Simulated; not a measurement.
**Two runs on PbO**

System: PbO (P4/nmm, 4 atoms in the cell).
Method of run 1: DFT, r2SCAN+rVV10, plane waves, PAW, no spin polarisation.

The structure derives from an entry of the Crystallography Open Database. The geometry comes from this level: pbe-d3bj. Text and figures count atoms from 1; the logs count them from 0 in places.

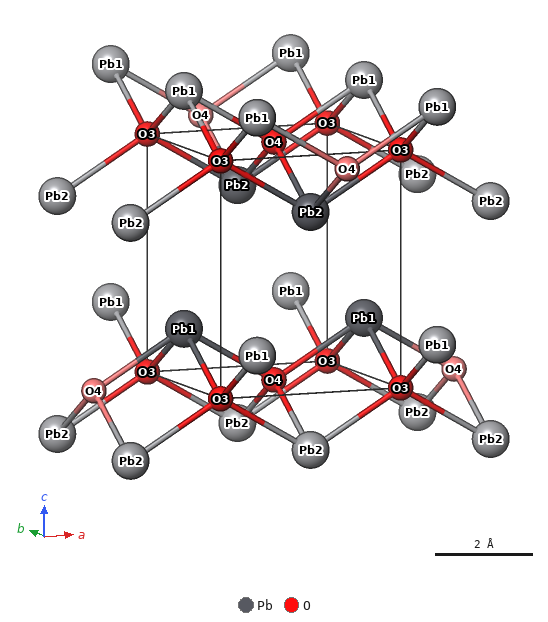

The structure as given in the input (ball-and-stick view of the cell of the calculation, seen slightly off an axis; neighbours outside the cell are drawn fainter; atoms are numbered from 1 in the order of the input).

### The input, run 1
```yaml
crystal:
  lattice:
    - [4.0343675377, 0.0, 0.0]
    - [0.0, 4.0343675377, 0.0]
    - [0.0, 0.0, 4.9938698909]
  atoms:
    - { symbol: Pb, position: [0.0, 0.5, 0.2377173505] }
    - { symbol: Pb, position: [0.5, 0.0, 0.7622826495] }
    - { symbol: O, position: [0.0, 0.0, 0.0] }
    - { symbol: O, position: [0.5, 0.5, 0.0] }
kpoints:
  mp_grid: { grid: [6, 6, 6] }
hamiltonian:
  xc: r2scan
  dispersion: rvv10
scf:
  occupations: { method: fermi_dirac, width: 0.02 }
relax:
  f_tol: 0.005
  cell: {}
output:
  write_density: true
  write_potential: true
  elf: true
  volumetric_format: npy
```

Command:
```bash
dft run input.yaml --threads 4 --pin off --max-ram 9216MiB --backend cpu --events-out ev --progress --plain --runs-dir out
```

Hardware: 4 threads of Intel Xeon @ 2.90GHz (Ice Lake), 192 GiB of memory available, shared host.

### Output, shortened to warnings, some set-up lines, iterations and results (run 1)
```
Basis set: ecut = 500 eV, 2075 PW (Γ), exchange–correlation on 144×144×180 points (64 copies of the dense FFT grid, shifted against one another)
Symmetry: 16 space group operations
k-points: 40 of 216
Initial density: superposition of atomic densities (neutral atoms: chi_scale 0, normalization atom), corrected by the library's trained network
[...]
SCF iter   1: F=—  HF=-24971.466552 eV  |F-HF|=—  |Δ(HF+E_count)|=         —  Δρ=8.05e-3  dr2=4.08e-2  dr2_τ=8.47e-2  ethr=1.77e-3  ⟨swp⟩=6.2  Hψ=4424  notcnv=0
SCF iter   2: F=—  HF=-24971.525182 eV  |F-HF|=—  |Δ(HF+E_count)|=   5.86e-2  Δρ=4.50e-3  dr2=9.29e-3  dr2_τ=7.82e-4  ethr=1.02e-4  ⟨swp⟩=2.7  Hψ=2305  notcnv=0
SCF iter   3: F=—  HF=-24971.524559 eV  |F-HF|=—  |Δ(HF+E_count)|=   6.23e-4  Δρ=8.90e-4  dr2=6.15e-4  dr2_τ=1.01e-4  ethr=2.32e-5  ⟨swp⟩=2.6  Hψ=1775  notcnv=0
SCF iter   4: F=—  HF=-24971.524629 eV  |F-HF|=—  |Δ(HF+E_count)|=   6.98e-5  Δρ=4.45e-4  dr2=1.18e-4  dr2_τ=1.72e-5  ethr=1.54e-6  ⟨swp⟩=2.0  Hψ=1766  notcnv=0
SCF iter   5: F=—  HF=-24971.524627 eV  |F-HF|=—  |Δ(HF+E_count)|=   1.41e-6  Δρ=1.06e-4  dr2=9.40e-6  dr2_τ=8.65e-7  ethr=2.95e-7  ⟨swp⟩=2.0  Hψ=1254  notcnv=0
[... 38 lines ...]
SCF iter   3: F=—  HF=-24971.546066 eV  |F-HF|=—  |Δ(HF+E_count)|=   2.71e-7  Δρ=6.58e-6  dr2=2.56e-8  dr2_τ=4.20e-9  ethr=2.02e-10  ⟨swp⟩=2.0  Hψ=1760  notcnv=0
SCF iter   4: F=—  HF=-24971.546066 eV  |F-HF|=—  |Δ(HF+E_count)|=   4.07e-9  Δρ=7.83e-7  dr2=3.37e-10  dr2_τ=4.90e-11  ethr=6.40e-11  ⟨swp⟩=2.0  Hψ=1203  notcnv=0
SCF iter   5: F=-24971.546066 eV  HF=-24971.546066 eV  |F-HF|=3.64e-12  |Δ(HF+E_count)|=  3.42e-10  Δρ=2.17e-7  dr2=3.96e-11  dr2_τ=4.16e-12  ethr=1.00e-12  ⟨swp⟩=8.1  …
SCF 6 converged in 5 iterations: F = -24971.546066 eV  dr2 = 3.96e-11
relax step   6: F+E_penalty+E_count = -24971.54606589 eV  Δ(F+E_penalty+E_count) = +5.083e-4 eV  max|allowed force component| = 2.776e-4 eV/Å  Δτ_max = 0.0000 Å  P = -0.008 …
basis re-selected at this cell: Δ(F+E_penalty+E_count) = +5.083e-4 eV, ΔP = +0.006 GPa vs the last step (what re-selecting the basis moved, of the pressure what is left beyond the Pulay correction that the steps carried, after the strain that the cell walked since its last selection, with what the …
SCF converged after 5 iterations
Free energy (F): -24971.546066 eV
Harris-Foulkes:  -24971.546066 eV  (|F-HF|=3.64e-12)
Internal energy: -24971.546066 eV  (E = F + TS)
E sigma→0 (E₀):  -24971.546066 eV
Fermi energy:    9.065514 eV
--- Per-component energies (eV) ---
  E_band       = -129.582580
  E_kinetic    = 929.053895
  E_local      = -3113.862701  (includes V_loc(G=0)·N_el)
  E_nonlocal   = 799.028601
  E_hartree    = 1242.580862
  E_xc         = -555.121123
  E_vxc        = -499.070165  (∫ρ·V_xc dr)
  E_paw        = -21190.027267  (= ΣΔE_a)
  E_vpaw       = -764.361795  (= ΣTr[D̂ρ^β])
  E_aug_tail   = 0.001518  (compensation charges beyond the density's cutoff)
  E_vtau       = 34.466261  (kinetic-family band-sum trace: ∫τ·v_τ [+ j·A + Jᵃ·Aᵃ] dr)
  E_ewald      = -3085.066974
  E_core_change = 1.867123  (= ΣΔE_core)
  E_smearing   = -0.000000  (= −TS)
  E_closure    = -0.000000  (closes the sum)
  Σ components = -24971.546066   (vs F -24971.546066, Δ=0.00e0)
--- Forces (eV/Å), atoms counted from 1 ---
  atom   1  Pb    -0.00000000     0.00000000     0.00027759
  atom   2  Pb     0.00000000    -0.00000000    -0.00027759
  atom   3  O      0.00000000     0.00000000    -0.00000000
  atom   4  O     -0.00000000    -0.00000000     0.00000000
  max |Σ_I F_I| component: 0.00e0 eV/Å
--- Stress (GPa, compression-positive) ---
       -0.028209      -0.000000      -0.000000
       -0.000000      -0.028209       0.000000
       -0.000000       0.000000       0.033815
  P = ⅓ Tr σ = -0.0075 GPa (-0.075 kbar)
--- Relaxed structure (5 steps of the walk, 5 accepted, 1 SCFs on fresh bases) ---
  F+E_penalty+E_count = -24971.54606589 eV   max|allowed force component| = 2.776e-4 eV/Å   (the final SCF, on the basis selected at the relaxed cell)
  cell:  # Å, volume = 79.2325 Å³
    - [3.9804038239292248, -4.9327138819144224e-34, 7.623285090231379e-33]
    - [-4.035856812475436e-34, 3.9804038239292248, -1.1210713367987322e-33]
    - [7.105014560874484e-33, -1.3876981564207977e-33, 5.000910603574387]
  atoms:
[...]
```

The input of run 2 differs as follows (lines with − go, lines with + come):
```diff
-  xc: r2scan
-  dispersion: rvv10
+  xc: pbe
+  dispersion: d4
```

How does run 2 compare with run 1?

The total energies belong to different models, so their difference says nothing on which is more stable or more accurate. The gap on the mesh goes from 1.49 to 1.26 eV. The volume per atom goes from 19.81 to 20.20 Å³. The functional changes from r2SCAN to PBE. The SCF takes 34 iterations over all geometry steps against 36. The default cutoff goes from 500 to 420 eV with the change. On the same kind of shared host run 2 took about 0.33 times as long.

### Output, shortened to warnings, some set-up lines, iterations and results (run 2)
```
Basis set: ecut = 420 eV, 1593 PW (Γ), exchange–correlation on 54×54×72 points (8 copies of the dense FFT grid, shifted against one another)
Symmetry: 16 space group operations
k-points: 40 of 216
Initial density: superposition of atomic densities (neutral atoms: chi_scale 0, normalization atom), corrected by the library's trained network
[...]
SCF iter   1: F=—  HF=-24948.185501 eV  |F-HF|=—  |Δ(HF+E_count)|=         —  Δρ=1.52e-3  dr2=1.50e-3  ethr=1.77e-3  ⟨swp⟩=6.2  Hψ=4378  notcnv=0
SCF iter   2: F=—  HF=-24948.186930 eV  |F-HF|=—  |Δ(HF+E_count)|=   1.43e-3  Δρ=7.28e-4  dr2=2.35e-4  ethr=3.74e-6  ⟨swp⟩=2.5  Hψ=2274  notcnv=0
SCF iter   3: F=—  HF=-24948.187092 eV  |F-HF|=—  |Δ(HF+E_count)|=   1.62e-4  Δρ=2.55e-4  dr2=3.80e-5  ethr=5.87e-7  ⟨swp⟩=2.0  Hψ=1574  notcnv=0
SCF iter   4: F=—  HF=-24948.187072 eV  |F-HF|=—  |Δ(HF+E_count)|=   1.97e-5  Δρ=1.09e-4  dr2=7.87e-6  ethr=9.51e-8  ⟨swp⟩=2.0  Hψ=1326  notcnv=0
SCF iter   5: F=—  HF=-24948.187074 eV  |F-HF|=—  |Δ(HF+E_count)|=   1.84e-6  Δρ=2.29e-5  dr2=5.18e-7  ethr=1.97e-8  ⟨swp⟩=2.0  Hψ=1226  notcnv=0
[... 36 lines ...]
SCF iter   4: F=—  HF=-24948.187338 eV  |F-HF|=—  |Δ(HF+E_count)|=   4.44e-9  Δρ=9.12e-7  dr2=7.11e-10  ethr=2.50e-12  ⟨swp⟩=2.1  Hψ=1770  notcnv=0
SCF iter   5: F=—  HF=-24948.187338 eV  |F-HF|=—  |Δ(HF+E_count)|=  8.73e-11  Δρ=3.12e-7  dr2=8.94e-11  ethr=1.78e-12  ⟨swp⟩=2.0  Hψ=1106  notcnv=0
SCF iter   6: F=-24948.187338 eV  HF=-24948.187338 eV  |F-HF|=1.09e-11  |Δ(HF+E_count)|=  1.46e-11  Δρ=2.26e-8  dr2=5.19e-13  ethr=1.00e-12  ⟨swp⟩=7.3  Hψ=4924  notcnv=0
SCF 6 converged in 6 iterations: F = -24948.187338 eV  dr2 = 5.19e-13
relax step   6: F+E_penalty+E_count = -24948.18733786 eV  Δ(F+E_penalty+E_count) = +9.558e-5 eV  max|allowed force component| = 2.996e-3 eV/Å  Δτ_max = 0.0000 Å  P = +0.014 …
basis re-selected at this cell: Δ(F+E_penalty+E_count) = +9.558e-5 eV, ΔP = -0.001 GPa vs the last step (what re-selecting the basis moved, of the pressure what is left beyond the Pulay correction that the steps carried, after the strain that the cell walked since its last selection, with what the …
SCF converged after 6 iterations
Free energy (F): -24948.187338 eV
Harris-Foulkes:  -24948.187338 eV  (|F-HF|=1.09e-11)
Internal energy: -24948.187338 eV  (E = F + TS)
E sigma→0 (E₀):  -24948.187338 eV
Fermi energy:    8.843352 eV
--- Per-component energies (eV) ---
  E_band       = -111.246825
  E_kinetic    = 926.690716
  E_local      = -3105.724064  (includes V_loc(G=0)·N_el)
  E_nonlocal   = 798.145750
  E_hartree    = 1232.291022
  E_xc         = -588.386717
  E_vxc        = -452.288200  (∫ρ·V_xc dr)
  E_paw        = -21128.609990  (= ΣΔE_a)
  E_vpaw       = -742.657905  (= ΣTr[D̂ρ^β])
  E_aug_tail   = 0.004844  (compensation charges beyond the density's cutoff)
  E_ewald      = -3081.502070
  E_disp       = -1.096830  (pairwise vdW)
  E_smearing   = -0.000000  (= −TS)
  E_closure    = 0.000000  (closes the sum)
  Σ components = -24948.187338   (vs F -24948.187338, Δ=0.00e0)
--- Forces (eV/Å), atoms counted from 1 ---
  atom   1  Pb     0.00000000     0.00000000     0.00299609
  atom   2  Pb    -0.00000000    -0.00000000    -0.00299609
  atom   3  O      0.00000000    -0.00000000     0.00000000
  atom   4  O     -0.00000000     0.00000000    -0.00000000
  max |Σ_I F_I| component: 4.34e-19 eV/Å
--- Stress (GPa, compression-positive) ---
        0.029424      -0.000000       0.000000
       -0.000000       0.029424      -0.000000
        0.000000      -0.000000      -0.017070
  P = ⅓ Tr σ = 0.0139 GPa (0.139 kbar)
--- Relaxed structure (4 steps of the walk, 4 accepted, 2 SCFs on fresh bases) ---
  F+E_penalty+E_count = -24948.18733786 eV   max|allowed force component| = 2.996e-3 eV/Å   (the final SCF, on the basis selected at the relaxed cell)
  cell:  # Å, volume = 80.8177 Å³
    - [4.034904872535125, -3.5874282777559434e-34, 3.7667996916437405e-33]
    - [-3.5874282777559434e-34, 4.034904872535125, 1.6143427249901745e-33]
    - [4.940205436858039e-33, 1.9982853452459486e-33, 4.964092204856804]
  atoms:
    - { symbol: Pb, position: [2.3123136603077056e-35, 0.5, 0.23904449005634745] }
[...]
```

### The two runs side by side

| quantity | run 1 | run 2 |
| --- | --- | --- |
| outcome | converged | converged |
| free energy per atom (eV) | −6242.8865 | −6237.0468 |
| gap on the mesh (eV) | 1.49 | 1.26 |
| pressure (GPa) | −0.01 | 0.01 |
| volume per atom (Å³) | 19.81 | 20.20 |
| largest force (eV/Å) | 0.000 | 0.003 |
| SCF iterations | 36 | 34 |
| irreducible k-points | 40 | 40 |
| wall time (shared host) | 25 s | 8.1 s |

For both runs: Spin–orbit coupling is left out, which matters for Pb.
